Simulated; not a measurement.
Single-point calculation of Sn$_{8}$HO$_{16}$ (part 2 of 2)

The same run, continued: Sn$_{8}$HO$_{16}$ (defect cell, 25 atoms in the cell); DFT, PBE, plane waves, PAW, spin-polarised; cutoff 420 eV, 2×2×2 k-mesh, Gaussian smearing of 0.2 eV, collinear spins. The structure derives from a Materials Project entry. The settings are looser than a standard set-up, so the numbers are not reference values.

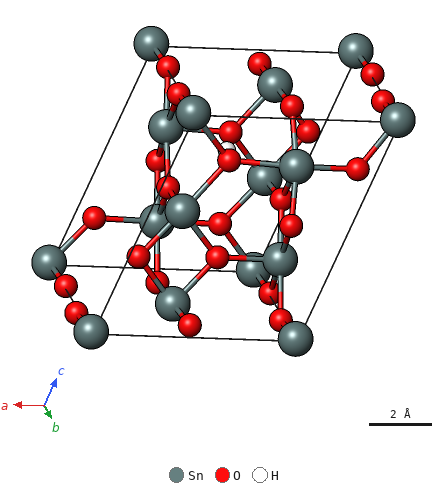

**Figure 1.** The input geometry (ball-and-stick view of the cell of the calculation, seen at an oblique angle). An atom can appear more than once, as a periodic image.

```
WARN: the starting moments were not kept: the SCF closed with an absolute magnetisation of 1.7e-5 μB, where they sum to 1 μB in size (5 sites). That is at most 0.1 of that sum. Measured as dr2_m measures the in/out step, that magnetisation stands 4.3e-11 eV from none, at or under the dr2_threshold of 1.0e-7 eV: it is no larger than a step whose dr2_m would equal this threshold. The system may hold no moment; this SCF shows only that its start led to no more than that. To try another start: raise the starting moments (crystal.atoms[].spin, magnetization.per_species, magnetization.initial_magnetization, or on a non-collinear deck that types none of these the spinor_matrix: blocks that start its atoms; where the total moment is fixed, keep their sum and leave initial_magnetization as it is; typed ones take the place of any that the run laid by itself, positive ones on a crystal's lanthanoids without a Hubbard term where scf.initial_density.shell_occupations: [] is typed) or, if the notice of its spin-set hold's release reads "site moments contracting" or "site moments show no strong build", lengthen the hold (scf.mixing.spin_hold: { on: { confirm: 4 } }). Each may lead to a state that holds a moment. A second SCF, from the converged charge density, with the starting moments and any scf.initial_density.shell_occupations laid on it anew, would have followed, and was not run: the deck does not ask for one (magnetization.retry_lost_moments is false, the default). To let it run, set magnetization.retry_lost_moments: true and run the deck again, where that key's refused combinations let it; where memory then withholds it, that run's warning says so.
this state was not tested for a lower state beside it, because the mixer in use, unlike msr1, does not test its closes by its own steps (another_mixer; see scf.mixing.algorithm and scf.lower_state_search)
SCF converged after 26 iterations
Magnetization: -0.0000 μB (104.5000 up, 104.5000 down)
Absolute magnetization: 0.0000 μB (∫|ρ↑−ρ↓|, with the PAW one-centre terms)
Spin contamination: 0.0000 ħ² per cell (⟨S²⟩ above its minimum at these occupations)
Per-site moments (μB) at R_I (Å): [(-4.6191103254997485e-8, 0.8580563372804795), (-8.498141497838652e-8, 0.8407567495810248), (-4.609342849748898e-8, 0.858056936427684), (8.468313103591051e-8, 0.85219224822778), (-7.431096781282358e-8, 0.8567983437371901), (-3.456260267810095e-8, 0.8480805397219576), (-3.46924199299452e-8, 0.8480868283716875), (-7.434297608841371e-8, 0.856801750911989), (-4.453127273639445e-8, 0.8480805397219576), (1.7395933949338008e-8, 0.8407567495810248), (-4.115700113356312e-8, 0.8480868283716875), (1.4237267820220484e-7, 0.7856703841196713), (3.962984827474976e-8, 0.8526744410064523), (-7.20351756403365e-7, 0.41388164371410563), (3.7567742857165235e-8, 0.8526779858014052), (3.516365394923092e-8, 0.85219224822778), (-2.320857253558502e-6, 0.8594786718514291), (-2.0266366967692557e-8, 0.8526306969450498), (-1.996551459676147e-8, 0.8526363369642781), (-2.3224112836093144e-6, 0.8594770206096549), (6.92157622461526e-8, 0.8573485568735042), (-1.3849796393653685e-7, 0.8618916771233692), (-1.4104403675450177e-7, 0.8618913365010071), (6.857054426345104e-8, 0.8573479007996454), (7.609022875021693e-8, 0.41388164371410563)]
Free energy (F): -57287.057106 eV
Harris-Foulkes:  -57287.057106 eV  (|F-HF|=1.46e-10)
Internal energy: -57286.945829 eV  (E = F + TS)
E sigma→0 (E₀):  -57287.001467 eV
Entropy (-TS):   -0.111277 eV (-4.451 meV/atom)
Fermi energy:    11.897264 eV
--- Per-component energies (eV) ---
  E_band       = -589.707729
  E_kinetic    = 4335.729042
  E_local      = -11782.344113  (includes V_loc(G=0)·N_el)
  E_nonlocal   = 535.090854
  E_hartree    = 6066.045669
  E_xc         = -4229.323285
  E_vxc        = -2267.017135  (∫ρ·V_xc dr)
  E_paw        = -35704.773223  (= ΣΔE_a)
  E_vpaw       = -3543.294976  (= ΣTr[D̂ρ^β])
  E_aug_tail   = 0.038115  (compensation charges beyond the density's cutoff)
  E_ewald      = -16507.408889
  E_smearing   = -0.111277  (= −TS)
  E_closure    = 0.000000  (closes the sum)
  Σ components = -57287.057106   (vs F -57287.057106, Δ=0.00e0)
--- Forces (eV/Å), atoms counted from 1 ---
  atom   1  Sn     0.00418742    -0.00019348    -0.02513321
  atom   2  Sn    -0.01168882     0.00363971     0.00015299
  atom   3  Sn     0.00427267    -0.00018271     0.02478370
  atom   4  Sn     0.00874973     0.01671889     0.00025443
  atom   5  Sn     0.00491143     0.00389395     0.01168061
  atom   6  Sn    -0.01198571    -0.01021727     0.00541632
  atom   7  Sn    -0.01176055    -0.01016323    -0.00511397
  atom   8  Sn     0.00499498     0.00373514    -0.01168430
  atom   9  O      0.01019665    -0.00484224    -0.03145192
  atom  10  O      0.05611025    -0.04111131    -0.00005305
  atom  11  O      0.01004862    -0.00480761     0.03179800
  atom  12  O     -0.03636229    -0.00272476     0.00003525
  atom  13  O     -0.01401513     0.00628587    -0.05332351
  atom  14  O     -0.01148392     0.09412864     0.00008360
  atom  15  O     -0.01401929     0.00610706     0.05366198
  atom  16  O      0.01604075    -0.03341288    -0.00014635
  atom  17  O      0.03174653     0.03114288    -0.01100915
  atom  18  O      0.00084388     0.00508092    -0.00000216
  atom  19  O      0.00089481     0.00511520    -0.00026670
  atom  20  O      0.03187855     0.03098776     0.01071656
  atom  21  O     -0.02915708    -0.03956618     0.00785799
  atom  22  O     -0.00170388     0.00043109     0.01245759
  atom  23  O     -0.00169063     0.00044590    -0.01263056
  atom  24  O     -0.02914712    -0.03986234    -0.00816739
  atom  25  H     -0.01185907    -0.02062555     0.00008333
  max |Σ_I F_I| component: 3.44e-6 eV/Å
--- Band table (eV; the first three rows and the last of 16) ---
  k-point 0 ↑: bands = ["-12.1320", "-11.9526", "-11.8185", "-11.7735", "-11.6874", "-11.6445", "-11.6367", "-11.6006", "-11.5753", "-11.5635", "-11.4794", "-11.4402", "-11.4176", "-11.4016", "-11.2361", "-11.1921", "-11.1902", "-11.1751", "-11.1591", "-11.1534", "-11.1505", "-11.1488", "-11.1193", "-11.0955", "-11.0931", "-11.0692", "-11.0661", "-11.0400", "-11.0124", "-11.0113", "-11.0074", "-10.9859", "-10.9797", "-10.9701", "-10.9652", "-10.9641", "-10.9586", "-10.9540", "-10.9488", "-10.9343", "-10.3325", "-9.4023", "-8.2520", "-8.1742", "-8.1211", "-8.0898", "-8.0447", "-8.0061", "-7.9945", "-7.8343", "-7.4688", "-7.4565", "-7.4243", "-6.9086", "-6.7450", "-6.5457", "0.8244", "1.8239", "1.8454", "1.9313", "2.1276", "2.1345", "2.2046", "2.5656", "4.5677", "4.6441", "4.8352", "5.0027", "5.0563", "5.0565", "5.1877", "5.1897", "5.2155", "5.2290", "5.3906", "5.4882", "5.7075", "5.8281", "5.8705", "6.0649", "6.1612", "6.1953", "6.3095", "6.3302", "6.3428", "6.4185", "6.8896", "6.9436", "7.3313", "7.3440", "7.4409", "7.6900", "7.7287", "7.7748", "7.8524", "7.9539", "7.9634", "8.0262", "8.0472", "8.0853", "8.1280", "8.1579", "8.1892", "8.6679", "9.5122", "13.2638", "13.2956", "13.3868", "13.4678", "14.2773", "14.3987", "14.5136", "14.8648", "14.9466", "16.6514", "17.0513", "17.0753", "17.2383", "17.7557", "18.1225", "18.4936", "18.5610", "18.7425", "18.9396", "18.9724", "19.0073", "19.0744", "19.1197", "19.2185", "19.2446"]
  k-point 1 ↑: bands = ["-12.0210", "-11.9742", "-11.8450", "-11.8316", "-11.8290", "-11.7991", "-11.6445", "-11.5833", "-11.5674", "-11.4839", "-11.4542", "-11.4462", "-11.2591", "-11.2407", "-11.2171", "-11.1996", "-11.1923", "-11.1921", "-11.1725", "-11.1540", "-11.1529", "-11.1455", "-11.1219", "-11.1020", "-11.0949", "-11.0883", "-11.0700", "-11.0477", "-11.0123", "-11.0117", "-11.0067", "-10.9872", "-10.9749", "-10.9722", "-10.9698", "-10.9574", "-10.9572", "-10.9502", "-10.9457", "-10.9336", "-10.3197", "-9.3643", "-9.0440", "-8.2702", "-8.1133", "-8.1057", "-8.0561", "-7.9522", "-7.7680", "-7.3906", "-7.3670", "-7.3120", "-7.1201", "-6.9057", "-6.9043", "-6.8239", "0.8711", "0.9754", "1.1474", "1.1804", "2.1852", "3.2777", "3.4186", "3.9596", "4.2567", "4.2862", "4.3817", "4.7201", "4.7329", "4.8906", "5.1583", "5.2371", "5.3061", "5.4367", "5.5829", "5.9043", "5.9328", "5.9896", "6.0933", "6.1922", "6.2233", "6.2755", "6.3068", "6.3255", "6.3962", "6.4220", "6.4410", "6.4957", "6.6661", "6.9219", "7.1956", "7.3549", "7.6119", "7.8186", "7.9310", "7.9645", "8.0392", "8.0727", "8.0772", "8.1068", "8.1282", "8.1553", "8.2192", "8.4063", "12.0015", "12.0387", "13.0347", "13.0826", "13.1183", "13.2187", "15.1164", "15.1522", "15.7860", "15.8768", "16.6655", "16.8178", "16.8392", "16.8669", "16.9966", "17.2656", "17.3743", "17.4664", "19.0107", "19.1790", "19.2364", "19.2824", "19.3135", "19.3624", "19.5222", "19.8205"]
  k-point 2 ↑: bands = ["-12.0393", "-11.9287", "-11.9280", "-11.9213", "-11.8666", "-11.7903", "-11.6642", "-11.5278", "-11.5199", "-11.4723", "-11.3912", "-11.3262", "-11.2988", "-11.2502", "-11.2206", "-11.2119", "-11.1782", "-11.1654", "-11.1607", "-11.1587", "-11.1514", "-11.1446", "-11.1335", "-11.0958", "-11.0899", "-11.0809", "-11.0572", "-11.0219", "-11.0135", "-11.0107", "-10.9912", "-10.9847", "-10.9801", "-10.9776", "-10.9728", "-10.9650", "-10.9627", "-10.9550", "-10.9487", "-10.9389", "-10.2523", "-9.2454", "-9.0109", "-8.6470", "-8.5522", "-8.0469", "-7.9776", "-7.9670", "-7.9366", "-7.9241", "-7.3086", "-7.0185", "-6.8762", "-6.8212", "-6.6470", "-6.6284", "1.4287", "1.4919", "1.6835", "1.7256", "2.1451", "2.2986", "2.4986", "3.6235", "3.7737", "3.9660", "4.0709", "4.4892", "4.6393", "4.7272", "4.7967", "4.8899", "5.1325", "5.3434", "5.4288", "5.5015", "5.6665", "5.8143", "5.9901", "6.0197", "6.1351", "6.1943", "6.3096", "6.7264", "6.8347", "7.0372", "7.2243", "7.3014", "7.3671", "7.3862", "7.4540", "7.5791", "7.6313", "7.6835", "7.8098", "7.8743", "7.9395", "7.9870", "8.0145", "8.0628", "8.1201", "8.1853", "8.3087", "8.4114", "11.9739", "12.0400", "13.5402", "13.5829", "13.8104", "14.0655", "14.3551", "14.5115", "15.8373", "15.9263", "16.0612", "16.1482", "16.5848", "16.6609", "17.6509", "17.8968", "18.0513", "18.2205", "18.2533", "18.3441", "18.9676", "19.0368", "19.2051", "19.3195", "19.5852", "19.7316"]
  k-point 7 ↓: bands = ["-12.1532", "-11.9838", "-11.8821", "-11.8327", "-11.8304", "-11.8086", "-11.7419", "-11.7087", "-11.3561", "-11.3438", "-11.3370", "-11.3141", "-11.2506", "-11.2271", "-11.2174", "-11.1905", "-11.1744", "-11.1704", "-11.1644", "-11.1433", "-11.1333", "-11.1332", "-11.1145", "-11.0988", "-11.0856", "-11.0813", "-11.0800", "-11.0326", "-11.0160", "-11.0156", "-10.9971", "-10.9821", "-10.9746", "-10.9687", "-10.9678", "-10.9605", "-10.9542", "-10.9530", "-10.9416", "-10.9375", "-10.3425", "-9.1295", "-8.9667", "-8.7136", "-8.6942", "-8.6229", "-8.5250", "-8.3245", "-7.6783", "-7.1274", "-7.0351", "-6.8875", "-6.8494", "-6.8196", "-6.6878", "-6.5883", "1.6780", "2.1337", "2.2207", "2.3540", "2.4011", "2.4185", "2.4432", "2.5476", "3.0344", "3.4039", "3.5785", "3.9125", "3.9915", "4.0167", "4.1469", "4.6857", "4.9334", "5.6780", "5.6850", "5.7895", "5.8242", "5.8724", "5.9141", "5.9690", "6.2912", "6.8456", "7.0670", "7.0679", "7.1729", "7.2790", "7.3168", "7.3936", "7.4376", "7.5248", "7.5682", "7.5839", "7.6208", "7.6573", "7.7096", "7.8091", "7.9052", "7.9785", "7.9835", "8.0004", "8.0632", "8.0819", "8.3083", "8.3514", "12.4893", "12.6244", "13.6790", "13.6804", "13.7777", "13.8370", "14.5957", "14.6807", "15.2787", "15.3403", "16.4033", "16.5880", "16.8354", "16.9451", "17.1066", "17.1128", "18.0273", "18.0456", "18.1379", "18.1401", "18.7048", "19.0797", "19.1067", "19.2537", "19.6276", "20.2094"]
```

Cost: the run behind this (25 atoms in its input) took 15 s on 4 threads of Intel Xeon 6975P-C (Granite Rapids), with a peak memory of 1.3 GiB. The command was `dft run input.yaml --threads 4 --pin off --max-ram 10240MiB --backend cpu --events-out ev --progress --plain --runs-dir out`. The host was shared with other jobs. The program was a development build.
